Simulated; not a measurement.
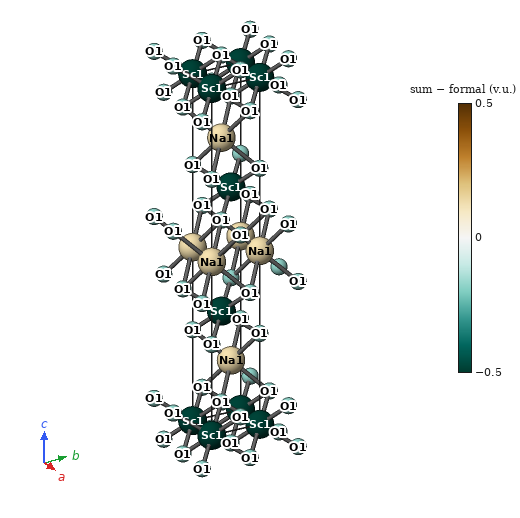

Atoms of NaScO$_{2}$ in space group R-3m coloured by their computed bond-valence sum less the size of their formal valence (view slightly off an axis).

Bond valence s = exp((R0 − d)/b), R0 fitted to published crystal structures with b = 0.37 Å; R0 in Å: Na+–O 1.774; Sc3+–O 1.839.

Source of the atomic positions: a calculation's input that goes back to an entry of the Crystallography Open Database (an earlier step may have relaxed or displaced it).

```
CELL_PARAMETERS angstrom
3.16600 0.00000 0.00000
-1.58300 2.74184 0.00000
0.00000 0.00000 16.26999
ATOMIC_POSITIONS crystal
Na 0.66667 0.33333 0.83333
Sc 0.00000 0.00000 0.00000
O 0.33333 0.66667 0.92867
O 0.00000 0.00000 0.73800
Na 0.33333 0.66667 0.16667
Sc 0.66667 0.33333 0.33333
O 0.00000 0.00000 0.26200
O 0.66667 0.33333 0.07133
Na 0.00000 0.00000 0.50000
Sc 0.33333 0.66667 0.66667
O 0.66667 0.33333 0.59533
O 0.33333 0.66667 0.40467
```

Site labels: Na1 at 0.667, 0.333, 0.833; Sc1 at 0.000, 0.000, 0.000; O1 at 0.333, 0.667, 0.929.

Which site departs most from its formal valence?

Answer. Sc1, whose sum is 2.52 against 3: it is underbonded, its bonds being long for the ion.

Give the sums of all sites.

Answer.
```tsv
site	x, y, z	formal valence	bond-valence sum	difference
Na1	0.667, 0.333, 0.833	+1	1.14	0.14
Sc1	0.000, 0.000, 0.000	+3	2.52	-0.48
O1	0.333, 0.667, 0.929	−2	1.83	-0.17
```

Is the structure strained by this measure?

Answer. The global instability index (root mean square of the differences over all atoms) is 0.28 v.u.: above 0.2, which by the usual rule of thumb marks a strained structure, or a parameter that doesn't suit the bond. The cell was not relaxed for this table, and a volume that is off by a few per cent shifts all sums together.

The PBE single point behind this (16 atoms in its input) took 3 s on 4 threads (processor not recorded). Command: `dft run input.yaml --threads 4 --pin off --max-ram 5120MiB --backend cpu --events-out ev --progress --plain --runs-dir out`. The program was a development build.
